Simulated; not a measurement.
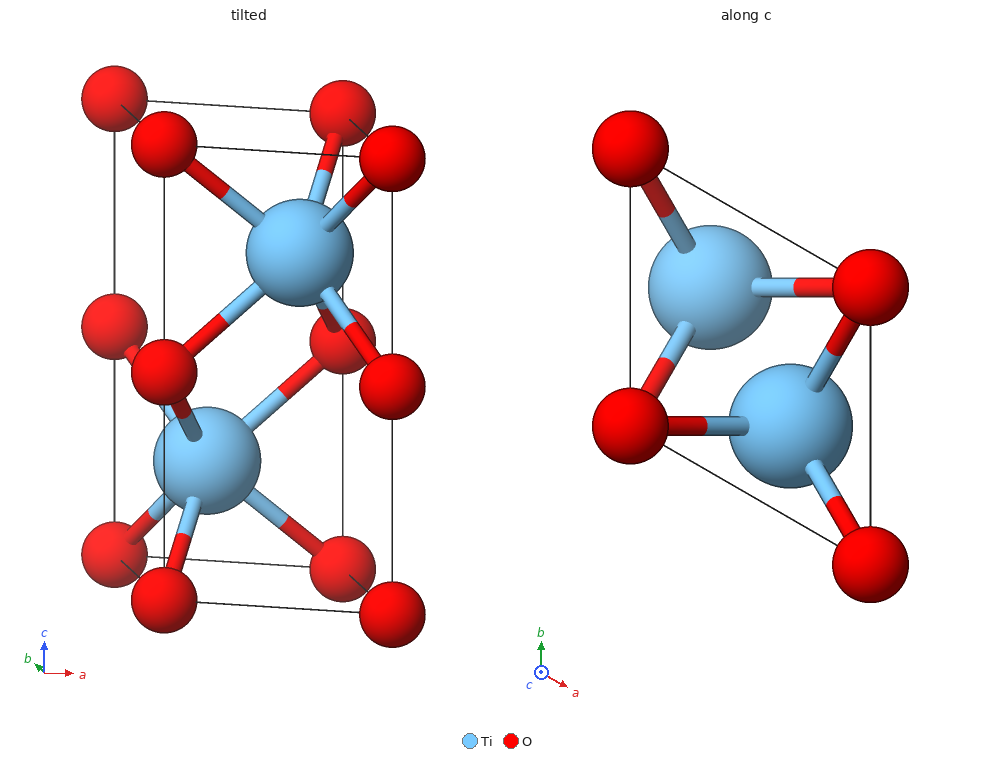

Shown here is a ball-and-stick view of the crystal, taken slightly off an axis and along the c axis. Thin lines show the conventional unit cell, with boundary atoms drawn in all their periodic places. Cell: a = 2.82 Å, b = 2.82 Å, c = 5.46 Å, α = 90.00°, β = 90.00°, γ = 120.00°.

The structure was taken from a structure listed in the Materials Project. Earlier steps of the study may have refined or changed the cell and positions. The program was used for an electronic-structure calculation on it.

### Characterise what is shown.

The compound is TiO. It is primitive hexagonal, space group P6_3/mmc (No. 194). The structure is of the kind named anti-NiAs type. The cell holds 4 atoms (2 Ti, 2 O), Z = 2. Ti bonds to six Ti and six O (about 2.8 Å to Ti, 2.1 Å to O). O bonds to six Ti in a distorted octahedral arrangement at about 2.1 Å. Some metal-metal contacts may not be counted. The bonds build a three-dimensional framework.

Level of theory and settings: DFT PBEsol, scalar-relativistic, plane waves, PAW, plane-wave cutoff 420 eV, an 18×18×8 k-point grid, Gaussian smearing of 0.1 eV, no spin polarisation.

### Metal or not?

No gap: in this calculation bands cross the Fermi level.

### How are the electrons shared out in a Bader analysis?

Ti +1.34 e; O -1.34 e.

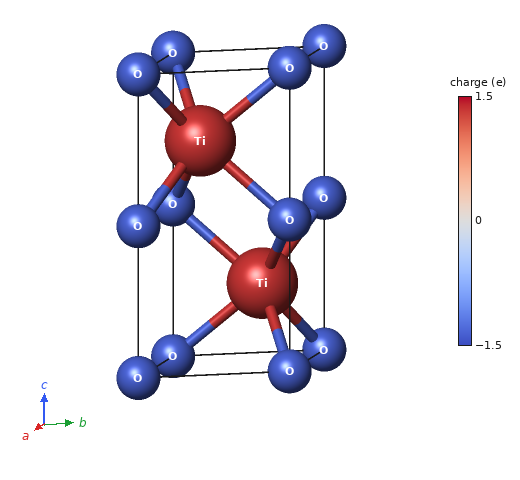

The atoms coloured by those charges. The run's cell of 4 atoms is drawn.

### Can this geometry be taken as optimised?

Yes. All forces vanish to within 0.01 eV/Å. The pressure is 0.0 GPa, close to zero.

Time and hardware: a run of the PBEsol single point behind this (4 atoms in its input) took 29 s of wall time on one thread of Intel Xeon 6975P-C (Granite Rapids), with a peak memory of 0.6 GiB. Command: `dft run input.yaml --threads 1 --pin off --max-ram 2560MiB --backend cpu --events-out ev --progress --plain --runs-dir out`. The host was shared, so the time is rough. The program was a development build.
